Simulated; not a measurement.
## CoO: single-point calculation

- system: CoO (Fm-3m, 4 atoms in the cell)
- method: DFT LDA, scalar-relativistic, plane waves, PAW, spin-polarised

The structure derives from an entry of the Crystallography Open Database. It belongs to a series of runs on one base structure; here: antiferromagnetic, doubled cell, propagation vector (0, 1/2, 1/2). Figures and captions count atoms from 1; the log counts them from 0 in places.

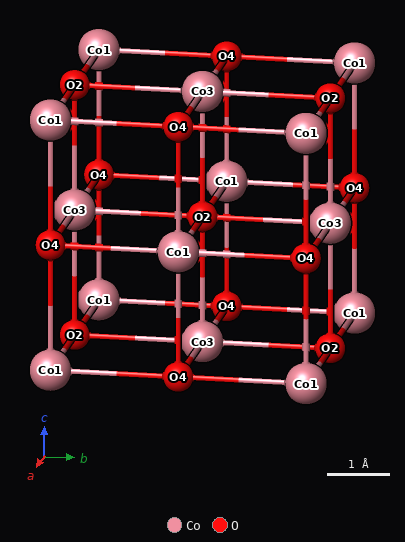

Figure 1. The structure (ball-and-stick view of the cell 2 times as large as that of the calculation, set on its symmetry axes, seen slightly off an axis; atoms are numbered from 1 in the order of the input). An atom can appear more than once, as a periodic image.

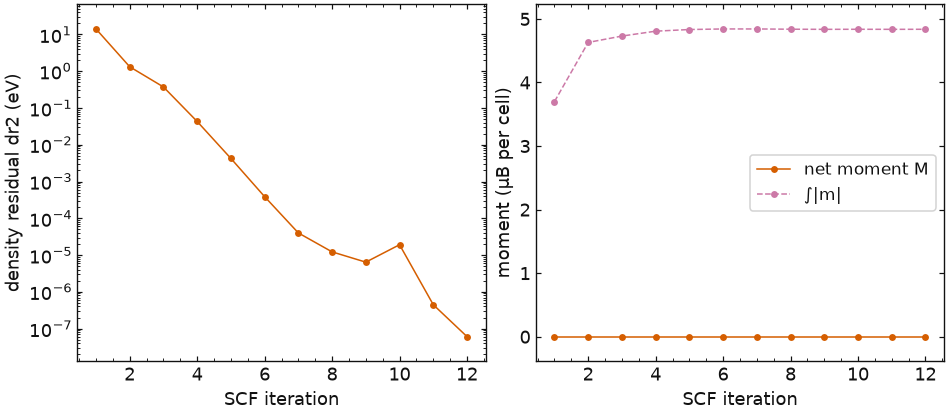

Figure 2. Convergence of the self-consistent field: density residual dr2 and magnetic moment against the SCF iteration. The residual comes down, with one marked jump up, by a factor of about 3, at step 10. The net moment stays at 0.0 μB per cell.

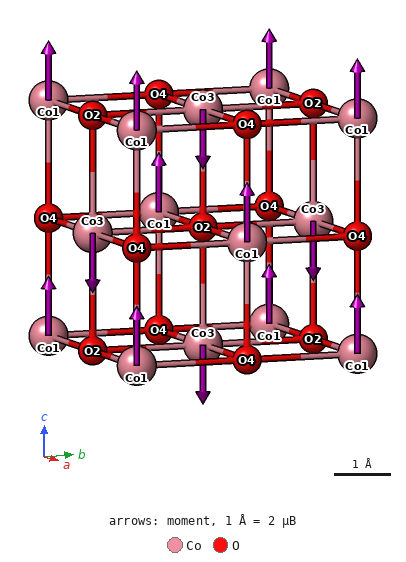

Figure 3. Magnetic moments of the sites as pink arrows (ball-and-stick view of the cell 2 times as large as that of the calculation, set on its symmetry axes, seen slightly off an axis; atoms are numbered from 1 in the order of the input); small moments hardly show. The run is collinear, so the axis drawn is arbitrary. Site moments: Co1 (2.19 μB); Co3 (−2.19 μB); O2 (−0.10 μB); O4 (0.10 μB). They are counted near the atoms and needn't add up to the moment of the cell.

These pictures come from the run below.

**Input file**
```yaml
crystal:
  lattice:
    - [0.0, 2.1315016559, 2.1315016559]
    - [4.2630033118, 2.1315016559, 2.1315016559]
    - [4.2630033118, 4.2630033118, 0.0]
  atoms:
    - { symbol: Co, position: [0.0, 0.0, 0.0], spin: 3.0 }
    - { symbol: O, position: [0.5, 0.5, 0.0] }
    - { symbol: Co, position: [0.0, 0.0, 0.5], spin: -3.0 }
    - { symbol: O, position: [0.5, 0.5, 0.5] }
basis:
  ecutwfc: 420
  ecutrho_ratio: 4
kpoints:
  mp_grid: { grid: [14, 14, 7] }
hamiltonian:
  xc: lda
scf:
  occupations: { method: gaussian, width: 0.05 }
output:
  forces: true
  stress: true
  eigenvalues: true
  populations: true
magnetization:
  spin_polarized: true
```

Launch command:
```bash
dft run input.yaml --threads 4 --pin off --max-ram 9216MiB --backend cpu --events-out ev --progress --plain --runs-dir out
```

**What the program printed**
```
basis.fft_grid_basis auto: the FFT boxes are laid along the combinations [[1, 0, 0], [0, 1, -1], [-1, 1, 0]] of the cell's own vectors, 3.014, 3.014 and 4.263 Å long. The dense box has 24×24×30 points. Along the cell's own vectors, as sized, it would have 24×36×45, 2.25 times as many. basis.fft_grid_basis: typed keeps the cell's own vectors: state it where this run's energies or levels are differenced outside the engine with another run's, or held beside a run that keeps those vectors.
Engine: dft, aarch64-unknown-linux-gnu
Pseudopotentials: kind: paw
Pseudopotential: Co, paw, valence charge 17, recommended cutoff 420 eV (normal), Co.paw
Pseudopotential: O, paw, valence charge 6, recommended cutoff 420 eV (normal), O.paw
Functional definition: SPW92
  exchange = slater_x
  correlation = pw_c
Crystal: 4 atoms, lattice volume = 38.736 Å³
Basis set: ecut = 420 eV, 727 PW (Γ), FFT grids on a1, a2−a3, −a1+a2
Bands: 32, of which v1, the nominal top of the filled ones, is band 23 counted from 1 (22 counted from 0)
Symmetry: 16 space group operations
Space group: P4/mmm (ITA 123), of the structure as read, at distance tolerance 3.4e-5 Å
Magnetic group: BNS 123.350 (UNI 1010), of the structure as read, at distance tolerance 3.4e-5 Å
k-points: 144 of 1372
Non-local potential: Co, projectors of the file, l = 0: 3, l = 1: 2, l = 2: 3, l = 3: 1
Non-local potential: O, projectors of the file, l = 0: 2, l = 1: 2, l = 2: 1
PAW form: soft (Blöchl's): semilocal exchange-correlation on the pseudo side does not see the compensation charge
PAW frozen core: Co, regenerated for the run's functional, and the local potential with it (the file was generated under x = pbe(κ = 0.804, μ = 0.2195149727645171), c = pbe(β = 0.06672455060314922))
PAW frozen core: O, regenerated for the run's functional, and the local potential with it (the file was generated under x = pbe(κ = 0.804, μ = 0.2195149727645171), c = pbe(β = 0.06672455060314922))
PAW one-centre angular grid: Co, 590 points (default); XC on 64 Gauss nodes
PAW one-centre angular grid: O, 110 points (default); XC on 64 Gauss nodes
Initial density: superposition of atomic densities (chi_scale 0.1, normalization cell, long waves kept (reshape's long-wave potential 0.00 eV rms))
Starting moments: Σ|m| = 6 μB on 2 of 4 sites
Starting magnetic order: antiferromagnet; a translation exchanges its spin sublattices: spin-degenerate at every k-point
Initial wavefunctions: pseudopotential atomic-orbital guess
Functional: x = slater, c = lda
SCF iter   1: F=—  HF=-11231.086992 eV  |F-HF|=—  |Δ(HF+E_count)|=         —  Δρ=1.50e-1 (↑1.50e-1 ↓1.50e-1)  dr2=1.41e1  dr2_m=3.72e0  M=0.000 μB ∫|m|=3.698 μB  β_m=0.30  ethr=3.10e-3  ⟨swp⟩=5.5  Hψ=16748  notcnv=0  defer=40
Mixer restart at iter 1: flushing history
preconditioner: auto → Kerker (q_TF=auto, 2.808 Å⁻¹)  [metal: Δε(μ)=0.002 eV  Ē_g=11.444 eV  σ=0.050 eV  W_gap=0.02  n_scr=14 (ndim 8)  ℏωp=32.7 eV  f_vac=0.000  D(μ)=11.62/eV (n_scr^D=252)]
spin=Collinear: Kerker preconditioning applied to the charge; magnetization (m = ρ↑ − ρ↓) channel mixes plain (no charge-response kernel on spin).
SCF iter   2: F=—  HF=-11231.866944 eV  |F-HF|=—  |Δ(HF+E_count)|=   7.80e-1  Δρ=4.54e-2 (↑4.54e-2 ↓4.54e-2)  dr2=1.32e0  dr2_m=3.08e-1  M=0.000 μB ∫|m|=4.629 μB  β_m=0.35  ethr=3.10e-3  ⟨swp⟩=3.0  Hψ=10418  notcnv=0  defer=460
SCF iter   3: F=—  HF=-11232.233264 eV  |F-HF|=—  |Δ(HF+E_count)|=   3.66e-1  Δρ=2.50e-2 (↑2.50e-2 ↓2.50e-2)  dr2=3.73e-1  dr2_m=8.01e-2  M=0.000 μB ∫|m|=4.729 μB  β_m=0.60  ethr=2.88e-3  ⟨swp⟩=2.1  Hψ=6504  notcnv=0  defer=453
SCF iter   4: F=—  HF=-11232.328731 eV  |F-HF|=—  |Δ(HF+E_count)|=   9.55e-2  Δρ=9.52e-3 (↑9.52e-3 ↓9.52e-3)  dr2=4.29e-2  dr2_m=6.14e-3  M=0.000 μB ∫|m|=4.806 μB  β_m=0.80  ethr=8.10e-4  ⟨swp⟩=2.8  Hψ=7424  notcnv=0  defer=453
SCF iter   5: F=—  HF=-11232.341799 eV  |F-HF|=—  |Δ(HF+E_count)|=         —  Δρ=3.66e-3 (↑3.66e-3 ↓3.66e-3)  dr2=4.24e-3  dr2_m=3.30e-3  M=0.000 μB ∫|m|=4.832 μB  β_m=0.80  ethr=9.33e-5  ⟨swp⟩=2.0  Hψ=9880  notcnv=0  defer=459
Mixer restart at iter 5: flushing history
SCF iter   6: F=—  HF=-11232.342339 eV  |F-HF|=—  |Δ(HF+E_count)|=   5.40e-4  Δρ=1.38e-3 (↑1.38e-3 ↓1.38e-3)  dr2=3.87e-4  dr2_m=5.64e-4  M=0.000 μB ∫|m|=4.841 μB  β_m=0.90  ethr=9.21e-6  ⟨swp⟩=2.0  Hψ=7431  notcnv=0  defer=463
SCF iter   7: F=—  HF=-11232.342199 eV  |F-HF|=—  |Δ(HF+E_count)|=         —  Δρ=2.41e-4 (↑2.41e-4 ↓2.41e-4)  dr2=3.99e-5  dr2_m=4.33e-6  M=0.000 μB ∫|m|=4.841 μB  β_m=0.90  ethr=8.42e-7  ⟨swp⟩=2.4  Hψ=6721  notcnv=0  defer=463
Mixer restart at iter 7: flushing history
SCF iter   8: F=—  HF=-11232.342204 eV  |F-HF|=—  |Δ(HF+E_count)|=   4.88e-6  Δρ=2.62e-4 (↑2.62e-4 ↓2.62e-4)  dr2=1.22e-5  dr2_m=2.02e-5  M=0.000 μB ∫|m|=4.837 μB  β_m=0.95  ethr=8.67e-8  ⟨swp⟩=2.0  Hψ=6635  notcnv=0  defer=463
SCF iter   9: F=—  HF=-11232.342208 eV  |F-HF|=—  |Δ(HF+E_count)|=   4.33e-6  Δρ=1.15e-4 (↑1.15e-4 ↓1.15e-4)  dr2=6.41e-6  dr2_m=3.14e-6  M=0.000 μB ∫|m|=4.835 μB  β_m=0.97  ethr=2.66e-8  ⟨swp⟩=2.0  Hψ=6784  notcnv=0  defer=463
SCF iter  10: F=—  HF=-11232.342210 eV  |F-HF|=—  |Δ(HF+E_count)|=   2.22e-6  Δρ=1.74e-4 (↑1.74e-4 ↓1.74e-4)  dr2=1.91e-5  dr2_m=1.62e-6  M=0.000 μB ∫|m|=4.836 μB  β_m=0.71  ethr=1.39e-8  ⟨swp⟩=2.0  Hψ=8005  notcnv=0  defer=463  recentre
SCF iter  11: F=—  HF=-11232.342207 eV  |F-HF|=—  |Δ(HF+E_count)|=   3.50e-6  Δρ=2.91e-5 (↑2.91e-5 ↓2.91e-5)  dr2=4.46e-7  dr2_m=2.05e-7  M=0.000 μB ∫|m|=4.835 μB  β_m=0.82  ethr=1.39e-8  ⟨swp⟩=2.0  Hψ=8005  notcnv=0  defer=463
SCF iter  12: F=-11232.342207 eV  HF=-11232.342207 eV  |F-HF|=2.22e-8  |Δ(HF+E_count)|=   5.55e-8  Δρ=1.63e-5 (↑1.63e-5 ↓1.63e-5)  dr2=6.05e-8  dr2_m=4.62e-8  M=0.000 μB ∫|m|=4.836 μB  ethr=2.17e-10  ⟨swp⟩=7.7  Hψ=19805  notcnv=0
SCF 1 converged in 12 iterations: F = -11232.342207 eV  dr2 = 6.05e-8
  greatest PAW one-centre occupation: 1.004 electrons in one spin orbital (limit 2), on the Co atom at site 2 (counted from 0), in its partial waves of l = 1
WARN: an SCF from ferromagnetic starting moments (-3.00, 0.00, -3.00, 0.00 Bohr magnetons, atom by atom) was not made, by what the run has read of turns of its moments that order reads lower: the deck asks for what bars it, or types moments that do (magnetization.spin_polarized, in the input reference, names some of the keys), or the run goes by scf.lower_state_search: light, the default, which as a rule tries one only behind a close that has lost an order of both signs, or on which an open d or half-filled 4f shell of a PAW file has lost a moment that was set nearer to Hund's than to what is left; or, under a Hubbard U, one that names an f shell that the input leaves bare beside given moments, or a larger moment for a shell of low spin that is given one. standard, with a start from the atoms, tries one behind each close (in a relaxation, ahead of its steps or at their end). To set out from that order, type those moments (crystal.atoms[].spin; where shells were raised to Hund's moment, beside crystal.symmetry.detect: false) under scf.lower_state_search: light. The bands of the close that named these starting moments, or of the one ahead of a search that led to it (under cold or Methfessel-Paxton smearing those of the Gaussian ahead of it) read a cost of -47.33 meV for the turn to them, carried on from a small turn (-47.33 by the pairs of d shells alone)
SCF converged after 12 iterations
Magnetization: 0.0000 μB (23.0000 up, 23.0000 down)
Absolute magnetization: 4.8359 μB (∫|ρ↑−ρ↓|, with the PAW one-centre terms)
Spin contamination: 2.3884 ħ² per cell (⟨S²⟩ above its minimum at these occupations)
Per-site moments (μB) at R_I (Å): [(2.1911327042317894, 0.8792444330587501), (-0.10290219279680098, 0.8792444330587501), (-2.1911327042317894, 0.8792444330587501), (0.10290219279680098, 0.8792444330587501)]
Free energy (F): -11232.342207 eV
Harris-Foulkes:  -11232.342207 eV  (|F-HF|=2.22e-8)
Internal energy: -11232.328720 eV  (E = F + TS)
E sigma→0 (E₀):  -11232.335463 eV
Entropy (-TS):   -0.013487 eV (-3.372 meV/atom)
Fermi energy:    13.452564 eV
--- Per-component energies (eV) ---
  E_band       = -618.472674
  E_kinetic    = 1232.496897
  E_local      = -6884.182023  (includes V_loc(G=0)·N_el)
  E_nonlocal   = 1040.811287
  E_hartree    = 2817.266762
  E_xc         = -450.928472
  E_vxc        = -583.516111  (∫ρ·V_xc dr)
  E_paw        = -3204.702902  (= ΣΔE_a)
  E_vpaw       = -1058.622519  (= ΣTr[D̂ρ^β])
  E_aug_tail   = 0.005025  (compensation charges beyond the density's cutoff)
  E_ewald      = -5784.125638
  E_core_change = 1.030344  (= ΣΔE_core)
  E_smearing   = -0.013487  (= −TS)
  E_closure    = 0.000000  (closes the sum)
  Σ components = -11232.342207   (vs F -11232.342207, Δ=0.00e0)
--- Forces (eV/Å), atoms counted from 1 ---
  atom   1  Co     0.00000000    -0.00000000    -0.00000000
  atom   2  O      0.00000000    -0.00000000     0.00000000
  atom   3  Co     0.00000000     0.00000000    -0.00000000
  atom   4  O      0.00000000     0.00000000     0.00000000
  max |Σ_I F_I| component: 2.05e-29 eV/Å
--- Stress (GPa, compression-positive) ---
      -18.129789      -0.000000       0.000000
       -0.000000     -23.001581       0.000000
        0.000000      -0.000000     -23.001581
  P = ⅓ Tr σ = -21.3777 GPa (-213.777 kbar)
--- Band table (eV; the first three rows and the last of 288) ---
  k-point 0 ↑: bands = ["-82.2326", "-79.6480", "-45.9946", "-45.9946", "-45.7447", "-43.4344", "-43.4344", "-43.3356", "-6.4811", "-5.1453", "6.6359", "9.0946", "9.0946", "9.9096", "10.3290", "10.3356", "10.3356", "10.6568", "10.9771", "11.1029", "11.1029", "11.9440", "13.2312", "13.2312", "13.3094", "13.7329", "14.5393", "19.4357", "23.1572", "25.3338", "29.0664", "29.0664"]
  k-point 1 ↑: bands = ["-82.2324", "-79.6478", "-45.9985", "-45.9942", "-45.7444", "-43.4389", "-43.4339", "-43.3353", "-6.3372", "-5.1078", "6.7531", "8.1595", "8.6704", "9.2336", "9.6350", "9.9069", "10.4082", "11.1415", "11.2541", "11.3797", "11.6133", "12.3015", "13.2120", "13.2664", "13.8178", "13.8382", "15.4442", "20.0019", "23.1533", "24.4888", "28.1627", "28.8139"]
  k-point 2 ↑: bands = ["-82.2318", "-79.6472", "-46.0072", "-45.9933", "-45.7436", "-43.4490", "-43.4329", "-43.3346", "-5.9600", "-5.0599", "6.9241", "7.0966", "7.7248", "8.0364", "8.9711", "9.1615", "10.8833", "11.2321", "11.5617", "11.7257", "12.7523", "12.8979", "13.1652", "13.3514", "13.9671", "14.8068", "17.1801", "21.3383", "22.7219", "23.2196", "25.9906", "27.5004"]
  k-point 143 ↓: bands = ["-82.2301", "-79.6453", "-46.0127", "-46.0127", "-45.7414", "-43.4552", "-43.4552", "-43.3322", "-5.2436", "-5.0585", "6.6147", "6.6147", "9.1005", "9.1085", "9.1085", "9.1281", "10.2713", "10.2713", "11.0925", "11.2343", "11.5407", "13.0114", "13.0114", "13.6709", "13.7920", "13.9008", "19.1307", "19.7430", "23.1435", "23.1435", "25.4167", "25.4167"]
--- Löwdin populations: 4 sites ---
  site symbol       q [e]    m [muB]
     0     Co     15.9859     2.2451
     1      O      6.8917    -0.1300
     2     Co     15.9859    -2.2451
     3      O      6.8917     0.1300
  spilling = 0.005324 (of n_electrons = 46.000000)
```

**File populations.tsv**
```
# site	symbol	l	j	q_up	q_dn
# orbitals = lowdin
# n_electrons = 46.000000
# spilling = 0.005324
0	Co	0_3S	-	0.996524	0.996779
0	Co	0_4S	-	0.254823	0.230676
0	Co	1_3P	-	2.999140	2.998679
0	Co	2_3D	-	4.865004	2.644226
1	O	0_2S	-	0.911277	0.925359
1	O	1_2P	-	2.469596	2.585465
2	Co	0_3S	-	0.996779	0.996524
2	Co	0_4S	-	0.230676	0.254823
2	Co	1_3P	-	2.998679	2.999140
2	Co	2_3D	-	2.644226	4.865004
3	O	0_2S	-	0.925359	0.911277
3	O	1_2P	-	2.585465	2.469596
```

**Summary**

| quantity | value |
| --- | --- |
| outcome | converged |
| space group (tolerance 0.01 Å) | Fm-3m (225) |
| electrons treated | 46 |
| free energy | −11232.3422 eV |
| Fermi energy | 13.453 eV |
| gap on the k-point mesh | none (metallic) |
| net moment of the cell | 0.00 μB |
| integrated absolute moment | 4.84 μB |
| pressure | −21.38 GPa |
| largest force (length of the vector) | under 0.001 eV/Å |
| hardware | 4 threads of Arm Neoverse V2, 24 GiB of memory available, shared host |
| wall time | 5.8 s (CPU time 22 s) |
| peak memory | 0.55 GiB |

The electronic state found may not be the lowest one. Warnings of the run: another magnetic order may lie lower. The cell is under a tension of 21 GPa at this level, so it is not at its volume of zero pressure.
